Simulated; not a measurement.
C (4 atoms in the cell), run with an electronic-structure code.

```
crystal:
  lattice:
    - [2.5220988435, 0.0, 0.0]
    - [-1.2610494217, 2.1842016693, 0.0]
    - [0.0, 0.0, 4.1186]
  atoms:
    - { symbol: C, position: [0.2891100439, 0.6342929719, 0.0625] }
    - { symbol: C, position: [0.6224433772, 0.3009596386, 0.5625] }
    - { symbol: C, position: [0.3775566228, 0.6990403614, 0.4375] }
    - { symbol: C, position: [0.7108899561, 0.3657070281, 0.9375] }
basis:
  ecutwfc: 420
kpoints:
  mp_grid: { grid: [12, 12, 6] }
hamiltonian:
  xc: pbe
scf:
  occupations: { method: fixed }
  max_iter: 75
output:
  forces: true
  eigenvalues: true
  stress: true
```

Run as:
```bash
dft run input.yaml --threads 2 --pin off --max-ram 5120MiB --backend cpu --events-out ev --progress --plain --runs-dir out
```

Question: What does the convergence history look like?

Answer: The run converged; it took 6 iterations. The residual falls at every step. The program put off closing at iteration 5, as it still lacked some of its checks. The input holds an odd setting (fixed occupations whatever the gap), but it does no harm here: the energy lies within 1 meV per atom of a run with usual settings.

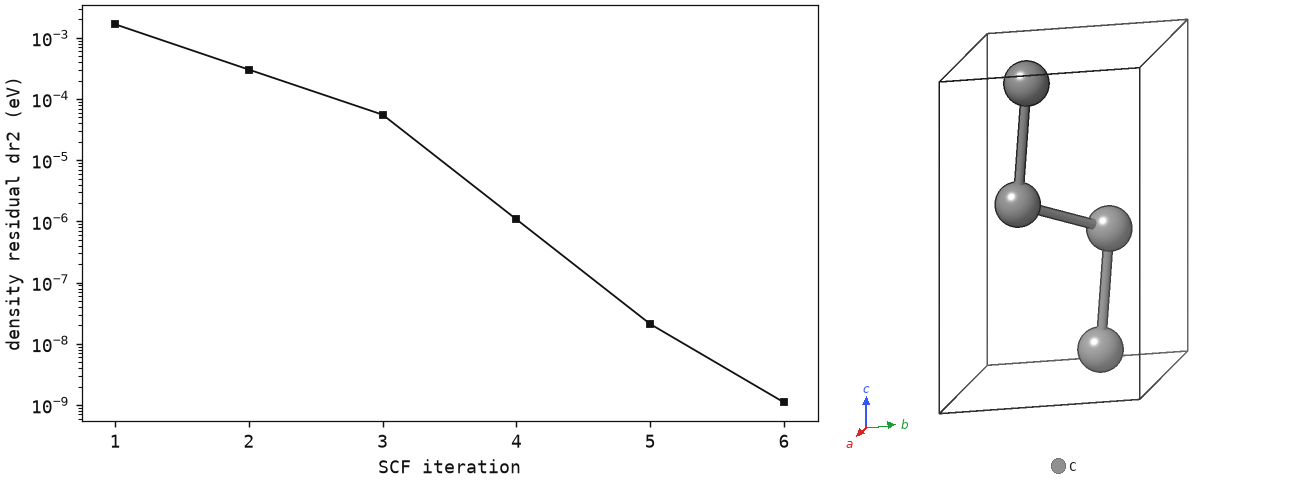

Beside the plot: the structure in its conventional cell.

SCF iterations of a calculation: density residual dr2. The starting density is a sum of atomic densities corrected by a trained network.

Timing: of two timed runs behind this (inputs of 4 atoms), the shorter took 3.4 s of wall time and the longer 3.5 s, on 2 threads of Arm Neoverse V1. Among them: PBE single point, 3.4 s. The hosts were shared with other jobs. The program was a development build.
